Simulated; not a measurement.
Input of the run:

```
crystal:
  lattice:
    - [4.5114405025, 0.0, 0.0]
    - [-2.2557202513, 3.9106920066, 0.0]
    - [0.0, 0.0, 25.7671607538]
  atoms:
    - { symbol: Si, position: [0.1649403354, 0.3298806707, 0.3298772449] }
    - { symbol: Si, position: [0.8350596647, 0.6701193293, 0.3298772449] }
    - { symbol: Mo, position: [0.5, 0.0, 0.3298772449] }
    - { symbol: Si, position: [0.6649403354, 0.3298806707, 0.4174196899] }
    - { symbol: Si, position: [0.3350596646, 0.6701193293, 0.4174196899] }
    - { symbol: Mo, position: [0.0, 0.0, 0.4174196899] }
    - { symbol: Si, position: [0.1647593387, 0.3295186774, 0.5058003936] }
    - { symbol: Si, position: [0.8352406613, 0.6704813226, 0.5058003936] }
    - { symbol: Mo, position: [0.5, 0.0, 0.5039821501] }
    - { symbol: Si, position: [0.6626284186, 0.3252568372, 0.5924683901] }
    - { symbol: Si, position: [0.3373715814, 0.6747431628, 0.5924683901] }
    - { symbol: Mo, position: [0.0, 0.0, 0.5887365158] }
    - { symbol: S, position: [0.6626284186, 1.0752568372, 0.6407474255] }
basis:
  ecutwfc: 420
kpoints:
  mp_grid: { grid: [9, 9, 1] }
hamiltonian:
  xc: pbesol
scf:
  occupations: { method: gaussian, width: 0.1 }
output:
  forces: true
  stress: true
  eigenvalues: true
  write_density: true
  write_potential: true
  elf: true
  volumetric_format: npy
efield:
  axis: 3
  dipole_correction: true
  ramp_width: 0.04
```

Run as:
```bash
dft run input.yaml --threads 2 --pin off --max-ram 5120MiB --backend cpu --events-out ev --progress --plain --runs-dir out
```

What does the potential across the slab give for the work function?

The work function is 4.01 eV at the right face and 4.15 eV at the left. The vacuum levels differ by 0.14 eV, so the slab carries a dipole along its normal. The outermost atoms are 8.0 Å apart, which leaves 17.8 Å of vacuum in a cell 25.8 Å high.

The atoms aren't at rest in this cell (largest force 21.9 eV/Å), so the relaxed material can differ.

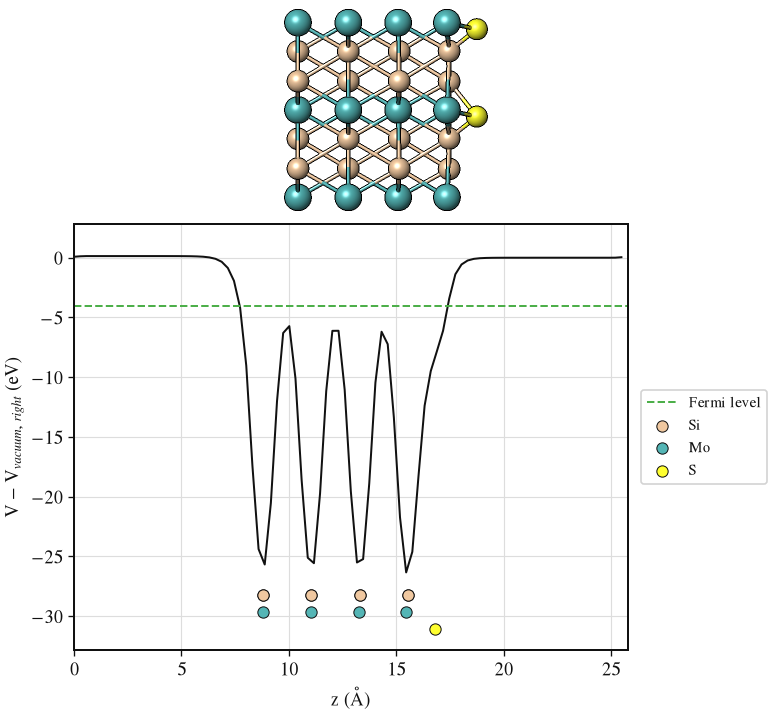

Plane-averaged electrostatic potential energy of an electron across the slab; circles at the bottom mark the heights of the atoms. The structure is drawn too.

Time and hardware: the PBEsol single point behind this (13 atoms in its input) needed 35 s (wall time) on 2 threads of AMD EPYC 9R45 (Zen 5), with a peak memory of 1.2 GiB. The host was shared, and the program was a development build.
